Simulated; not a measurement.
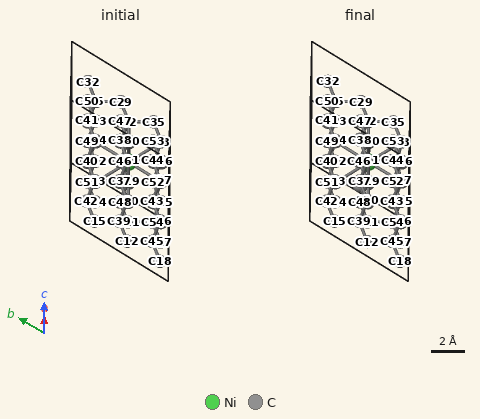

The structure of a defect cell of composition NiC53 (cell charge −2) before (left) and after (right) a relaxation, at one scale.

The picture is a ball-and-stick view of the cell of the calculation (origin shifted), seen from a free direction.

The calculation used an electronic-structure code, DFT, PBE, plane-wave PAW, default files, scalar-relativistic. Settings: plane-wave cutoff 420 eV; k-point mesh 3 × 3 × 3; occupations fermi dirac; smearing width 0.01 eV; collinear spin; atoms relaxed in a fixed cell; force threshold 0.03 eV/Å; at most 40 steps.

**What changed between the two?**

The energy falls by 4.879 eV per cell of the calculation in 4 geometry steps. Largest force component: 7.3 eV/Å at the start, 0.0019 eV/Å at the end. The largest moves, 0.21 Å, are those of C atoms. Ni stays in place. The cell doesn't change. Near-neighbour distances that change, for instance: C–Ni 1.544 → 1.752 Å, C–C 1.544 → 1.483 Å, C–C 1.544 → 1.515 Å, C–Ni 2.522 → 2.534 Å. Among the angles between lasting bonds that change: Ni–C–C 109.5° → 102.8°, C–C–C 109.5° → 103.6°, C–C–C 109.5° → 115.2°.

Limits of the set-up: the periodic images lie only 7.6 Å apart, so the values are limited by the cell's size; the cell is charged, on a uniform background, and energies carry no finite-size correction.

Timing: the run behind this (54 atoms in its input) took 6.4 min on one thread of Arm Neoverse V1, with a peak memory of 1.1 GiB. Command: `dft run input.yaml --threads 1 --pin off --max-ram 3072MiB --backend cpu --events-out ev --progress --plain --runs-dir out`. The host was shared, so the time is rough. The program was a development build.
